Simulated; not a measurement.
TiO2

The calculation's input:

```
crystal:
  lattice:
    - [1.474097, -4.79653, 0.0]
    - [1.474097, 4.79653, 0.0]
    - [0.0, 0.0, 10.235223]
  atoms:
    - { symbol: Ti, position: [0.866913, 0.133087, 0.583142] }
    - { symbol: Ti, position: [0.133087, 0.866913, 0.416858] }
    - { symbol: Ti, position: [0.866913, 0.133087, 0.916858] }
    - { symbol: Ti, position: [0.133087, 0.866913, 0.083142] }
    - { symbol: O, position: [0.5, 0.5, 0.5] }
    - { symbol: O, position: [0.5, 0.5, 0.0] }
    - { symbol: O, position: [0.934235, 0.065765, 0.75] }
    - { symbol: O, position: [0.065765, 0.934235, 0.25] }
    - { symbol: O, position: [0.7544, 0.2456, 0.102866] }
    - { symbol: O, position: [0.2456, 0.7544, 0.897134] }
    - { symbol: O, position: [0.2456, 0.7544, 0.602866] }
    - { symbol: O, position: [0.7544, 0.2456, 0.397134] }
hamiltonian:
  xc: pbe
  pseudopotentials: { kind: paw }
kpoints:
  mp_grid: { grid: [9, 9, 3] }
scf:
  occupations: { method: fermi_dirac, width: 0.05 }
output:
  forces: true
  stress: true
  eigenvalues: true
  write_density: true
  write_potential: true
  elf: true
  volumetric_format: npy
```

Command:

```sh
dft run input.yaml --threads 4 --pin off --max-ram 11264MiB --backend cpu --events-out ev --progress --plain --runs-dir out
```

Below, planes, directions and counts refer to the conventional cell (a = 2.95 Å, b = 9.59 Å, c = 10.24 Å, α = 90.00°, β = 90.00°, γ = 90.00°).

Space group Cmcm; a cell that goes back to a database of computed crystals (as listed there, or changed since), not necessarily the ambient phase.

Level of theory: Kohn-Sham DFT of a periodic cell, PBE, built-in PAW.

### What will maps of the valence pseudo-density and electron localisation function show?

Ti–O (1.83 Å): the density is about 1 e/Å³ at the midpoint; the ELF peaks at about 0.80 in the valence shell of O, 0.5 Å from its nucleus, and is about 0.25 at the midpoint; no localised pair shows between them.

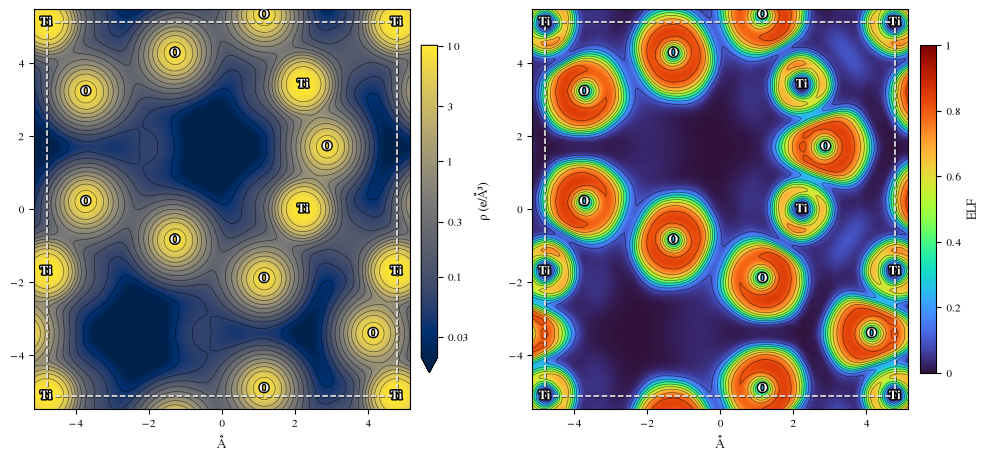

Computed valence pseudo-density and electron localisation function on the (100) plane of the conventional cell, in this order. 

In a PAW calculation such maps are meaningful between the atoms, not at the nuclei.

The PBE single point behind this (12 atoms in its input) took 8.9 s of wall time on 4 threads of Arm Neoverse V2, with a peak memory of 0.54 GiB. The host was shared with other jobs. The program was a development build.
